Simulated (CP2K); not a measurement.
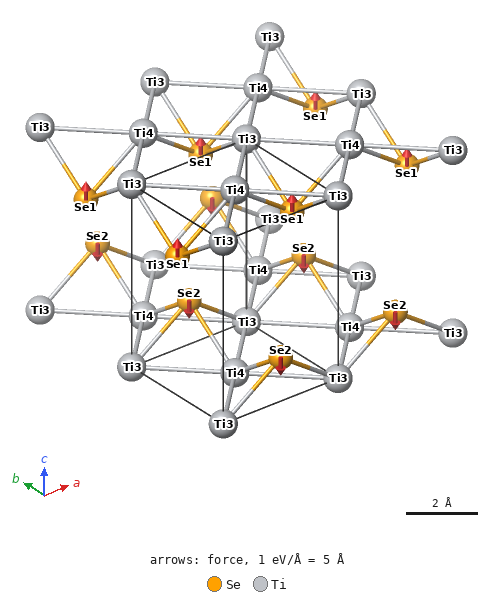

Starting geometry of crystalline TiSe (set up in P4/nmm) with the computed forces as red arrows. Style: ball-and-stick. Shown: the cell of the calculation, repeated 2 × 2 × 1 with one cell outlined, from a free direction.

The run lets cell and atoms move.

Computed with Kohn-Sham DFT of a periodic cell, PBEsol, GTH-PBE with UZH-TZVP basis (CP2K 2026.2).

Input
```
&GLOBAL
  PROJECT tise_vcrelax
  RUN_TYPE CELL_OPT
  PRINT_LEVEL LOW
&END GLOBAL
&FORCE_EVAL
  METHOD QS
  STRESS_TENSOR ANALYTICAL
  &DFT
    BASIS_SET_FILE_NAME BASIS_MOLOPT_UZH
    POTENTIAL_FILE_NAME POTENTIAL_UZH
    &MGRID
      CUTOFF 450
      REL_CUTOFF 60
      NGRIDS 4
    &END MGRID
    &QS
      METHOD GPW
      EPS_DEFAULT 1.0E-9
      EXTRAPOLATION USE_PREV_P
    &END QS
    &KPOINTS
      SCHEME MONKHORST-PACK 5 5 4
      GAMMA_CENTERED T
    &END KPOINTS
    &SCF
      SCF_GUESS ATOMIC
      EPS_SCF 1.0E-6
      MAX_SCF 100
      ADDED_MOS 20
      CHOLESKY OFF
      EPS_EIGVAL 1.0E-7
      &DIAGONALIZATION ON
        ALGORITHM STANDARD
      &END DIAGONALIZATION
      &MIXING ON
        METHOD BROYDEN_MIXING
        ALPHA 0.4
        BETA 1.5
        NBUFFER 8
      &END MIXING
      &SMEAR ON
        METHOD FERMI_DIRAC
        ELECTRONIC_TEMPERATURE [K] 116.045
      &END SMEAR
    &END SCF
    &XC
      &XC_FUNCTIONAL
        &GGA_X_PBE_SOL
        &END GGA_X_PBE_SOL
        &GGA_C_PBE_SOL
        &END GGA_C_PBE_SOL
      &END XC_FUNCTIONAL
    &END XC
    &PRINT
      &KPOINTS ON
      &END KPOINTS
      &MULLIKEN ON
        &EACH
          CELL_OPT 0
        &END EACH
        ADD_LAST NUMERIC
      &END MULLIKEN
      &MO ON
        ENERGIES T
        OCCUPATION_NUMBERS T
        &EACH
          QS_SCF 0
          CELL_OPT 0
        &END EACH
        ADD_LAST NUMERIC
      &END MO
    &END PRINT
  &END DFT
  &SUBSYS
    &CELL
      A 4.1783570000 0.0000000000 0.0000000000
      B 0.0000000000 4.1783570000 0.0000000000
      C 0.0000000000 0.0000000000 5.9844230000
      PERIODIC XYZ
    &END CELL
    &COORD
      Se  0.0000000000 2.0891785000 4.5514888192
      Se  2.0891785000 0.0000000000 1.4329341808
      Ti  0.0000000000 0.0000000000 0.0000000000
      Ti  2.0891785000 2.0891785000 0.0000000000
    &END COORD
    &KIND Se
      BASIS_SET TZVP-MOLOPT-PBE-GTH-q6
      POTENTIAL GTH-PBE-q6
    &END KIND
    &KIND Ti
      BASIS_SET TZVP-MOLOPT-PBE-GTH-q12
      POTENTIAL GTH-PBE-q12
    &END KIND
    &PRINT
      &ATOMIC_COORDINATES ON
      &END ATOMIC_COORDINATES
      &CELL ON
      &END CELL
    &END PRINT
  &END SUBSYS
  &PRINT
    &FORCES ON
    &END FORCES
    &STRESS_TENSOR ON
    &END STRESS_TENSOR
  &END PRINT
&END FORCE_EVAL
&MOTION
  &CELL_OPT
    OPTIMIZER BFGS
    MAX_ITER 40
    MAX_FORCE [eV*angstrom^-1] 0.03
    RMS_FORCE [eV*angstrom^-1] 0.03
    MAX_DR 1.0E-2
    RMS_DR 1.0E-2
    EXTERNAL_PRESSURE [bar] 0.0
    PRESSURE_TOLERANCE [bar] 500
    KEEP_SPACE_GROUP T
  &END CELL_OPT
  &PRINT
    &TRAJECTORY ON
    &END TRAJECTORY
    &CELL ON
    &END CELL
    &FORCES ON
    &END FORCES
    &STRESS ON
    &END STRESS
    &RESTART OFF
    &END RESTART
    &RESTART_HISTORY OFF
    &END RESTART_HISTORY
  &END PRINT
&END MOTION
```

Run as
```bash
OMP_NUM_THREADS=1 mpirun -n 3 cp2k.psmp -i tise_vcrelax.inp -o tise_vcrelax.out
```

**What follows when this structure is relaxed?**

It isn't relaxed: the largest force vector, on Se atoms, is 0.12 eV/Å. Measured relative to the changing cell, the final displacements run against the starting forces (cosine between the two patterns −1.00). The largest moves relative to the cell, 0.12 Å, are those of Se1 and Se2. Se1 goes along −c. Ti stays in place. The volume changes by −10.2 %, with a = b 4.178 → 4.121 Å (−1.4 %), c 5.984 → 5.523 Å (−7.7 %). Some distances before and after: Ti3–Ti4 2.955 → 2.914 Å, Se1–Ti3 2.533 → 2.517 Å. The space group stays P4/nmm (No. 129). After 16 geometry steps the energy has fallen by 13.0 meV per atom. The largest force component goes from 0.12 to 0.00037 eV/Å.

Limits of the set-up: without a dispersion correction the spacing of layers or molecules that only dispersion holds together is unreliable.

Cost: the PBEsol cell relaxation behind this (4 atoms in its input) needed 6.6 min (wall time) on 3 MPI ranks of Intel Xeon Platinum 8375C (Ice Lake). The host was shared with other jobs, which can slow a run.
